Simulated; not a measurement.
System: Zn16S16O (cell with a defect).

Input

```
crystal:
  lattice:
    - [-5.4423087469, -5.4423087469, 5.4423087469]
    - [5.4423087469, 5.4423087469, 5.4423087469]
    - [-5.4423087469, 5.4423087469, -5.4423087469]
  atoms:
    - { symbol: Zn, position: [0.25, 0.5, 0.25] }
    - { symbol: Zn, position: [0.5, 0.5, 0.0] }
    - { symbol: Zn, position: [0.25, 0.75, 0.0] }
    - { symbol: Zn, position: [0.75, 0.5, 0.75] }
    - { symbol: Zn, position: [0.5, 0.75, 0.75] }
    - { symbol: Zn, position: [0.25, 0.0, 0.75] }
    - { symbol: Zn, position: [0.0, 0.5, 0.5] }
    - { symbol: Zn, position: [0.75, 0.75, 0.5] }
    - { symbol: Zn, position: [0.5, 0.0, 0.5] }
    - { symbol: Zn, position: [0.25, 0.25, 0.5] }
    - { symbol: Zn, position: [0.0, 0.75, 0.25] }
    - { symbol: Zn, position: [0.75, 0.0, 0.25] }
    - { symbol: Zn, position: [0.5, 0.25, 0.25] }
    - { symbol: Zn, position: [0.0, 0.0, 0.0] }
    - { symbol: Zn, position: [0.75, 0.25, 0.0] }
    - { symbol: Zn, position: [0.0, 0.25, 0.75] }
    - { symbol: S, position: [0.0, 0.25, 0.0] }
    - { symbol: S, position: [0.25, 0.25, 0.75] }
    - { symbol: S, position: [0.0, 0.5, 0.75] }
    - { symbol: S, position: [0.5, 0.25, 0.5] }
    - { symbol: S, position: [0.25, 0.5, 0.5] }
    - { symbol: S, position: [0.0, 0.75, 0.5] }
    - { symbol: S, position: [0.75, 0.25, 0.25] }
    - { symbol: S, position: [0.5, 0.5, 0.25] }
    - { symbol: S, position: [0.25, 0.75, 0.25] }
    - { symbol: S, position: [0.0, 0.0, 0.25] }
    - { symbol: S, position: [0.75, 0.5, 0.0] }
    - { symbol: S, position: [0.5, 0.75, 0.0] }
    - { symbol: S, position: [0.25, 0.0, 0.0] }
    - { symbol: S, position: [0.75, 0.75, 0.75] }
    - { symbol: S, position: [0.5, 0.0, 0.75] }
    - { symbol: S, position: [0.75, 0.0, 0.5] }
    - { symbol: O, position: [0.0, 0.5, 0.0] }
  host:
    lattice:
      - [0.0, 2.7211543734, 2.7211543734]
      - [2.7211543734, 0.0, 2.7211543734]
      - [2.7211543734, 2.7211543734, 0.0]
    atoms:
      - { symbol: Zn, position: [0.0, 0.0, 0.0] }
      - { symbol: S, position: [0.25, 0.25, 0.25] }
basis:
  ecutwfc: 420
  xc_grid: 2
kpoints:
  mp_grid: { grid: [2, 2, 2], shift: [0.5, 0.5, 0.5] }
hamiltonian:
  xc: pbe
scf:
  occupations: { method: gaussian, width: 0.01 }
output:
  forces: true
  stress: false
  eigenvalues: true
  charged_corrections:
    defect_position: [0.0, 0.5, 0.0]
    epsilon: [[9.3732, 0.0, 0.0], [0.0, 9.3732, 0.0], [0.0, 0.0, 9.3732]]
  write_density: true
  write_potential: true
  elf: true
  volumetric_format: npy
relax:
  adjacent_minimum: "off"
  f_tol: 0.025
  max_steps: 45
```

Command:

```sh
dft run input.yaml --threads 4 --pin off --max-ram 6144MiB --backend cpu --events-out ev --progress --plain --runs-dir out
```

The fields are those of the relaxed geometry.

These are results of an electronic-structure code, DFT PBE, scalar-relativistic, plane waves, PAW, not measurements.

Q: What can the converged valence pseudo-density and electron localisation function tell about the bonding?

A: Zn–S (2.32 Å): the density is about 0.49 e/Å³ at the midpoint; the ELF peaks at about 0.90 in the valence shell of S, 0.8 Å from its nucleus, and is about 0.55 at the midpoint.
Zn–O (2.62 Å): the density is about 0.16 e/Å³ at the midpoint; the ELF is about 0.10 at the midpoint: no localised pair shows between them.
Zn–S (2.37 Å): ρ at the midpoint is about 0.48 e/Å³; the ELF peaks at about 0.90 in the valence shell of S, 0.9 Å from its nucleus, and is about 0.55 at the midpoint.

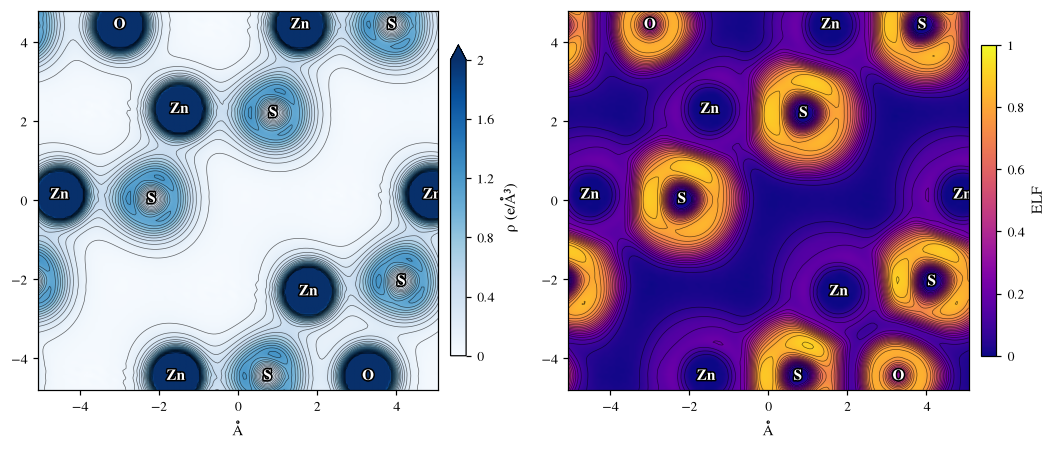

Computed valence pseudo-density and electron localisation function on the (011̄) plane of the calculation cell, in this order. 

The density is the valence pseudo-density of a PAW calculation; it isn't the true density close to the nuclei.

Run time: a run of the PBE relaxation behind this (33 atoms in its input) took 2.5 min of wall time on 4 threads of Arm Neoverse V1, with a peak memory of 1.4 GiB. The machine was shared with other jobs. The program was a development build.
